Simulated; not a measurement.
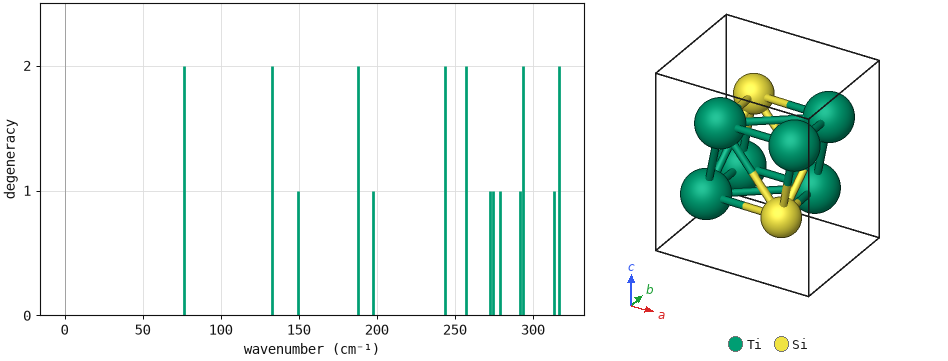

The plot gives the computed zone-centre optical phonon frequencies (the three acoustic modes are left out) for Ti₃Si, space group P6_3/mmc (No. 194). The conventional cell is drawn beside the plot.

Starting cell:
```
CELL_PARAMETERS angstrom
5.55443 0.00000 0.00000
-2.77721 4.81027 0.00000
0.00000 0.00000 4.47861
ATOMIC_POSITIONS crystal
Ti 0.34277 0.17138 0.75000
Ti 0.82862 0.17138 0.75000
Ti 0.82862 0.65723 0.75000
Ti 0.65723 0.82862 0.25000
Ti 0.17138 0.82862 0.25000
Ti 0.17138 0.34277 0.25000
Si 0.33333 0.66667 0.75000
Si 0.66667 0.33333 0.25000
```

Method: harmonic phonon frequencies at the zone centre with atoms at rest in the given cell, without the long-range term of polar modes, the three translations left out, imaginary frequencies are negative; plane waves with PAW datasets, Γ-centred k mesh. Level: LDA, no spin polarisation.

```tsv
setting	value
wave cutoff	420 eV
k mesh	6×6×8
occupations	Fermi–Dirac
smearing width	0.15 eV
volume relative to the relaxed cell	1.02
phonon method	linear response
```

### Is the structure dynamically stable by these modes?

No frequency is imaginary, so the structure is stable to these displacements (zone-boundary modes weren't tested here).

### What is the highest frequency?

The highest mode lies at 316.8 cm⁻¹.

Caveats: bands taken in; metal sensitive to the k mesh.

The computed values:

| frequency (cm⁻¹) |
| --- |
| 76.4 |
| 76.4 |
| 132.6 |
| 132.6 |
| 149.5 |
| 187.7 |
| 187.7 |
| 197.6 |
| 243.4 |
| 243.4 |
| 257.4 |
| 257.4 |
| 272.5 |
| 274.2 |
| 279.0 |
| 292.0 |
| 293.5 |
| 293.5 |
| 313.3 |
| 316.8 |
| 316.8 |

Run time: the LDA phonon run behind this needed 2.7 min on 2 threads of AMD EPYC 7R43 (Zen 3), with a peak memory of 2.3 GiB. The command was `dft run input.yaml --threads 2 --pin off --max-ram 6144MiB --backend cpu --events-out ev --progress --plain --runs-dir out`. The host was shared, so the time is rough. The program was a development build.
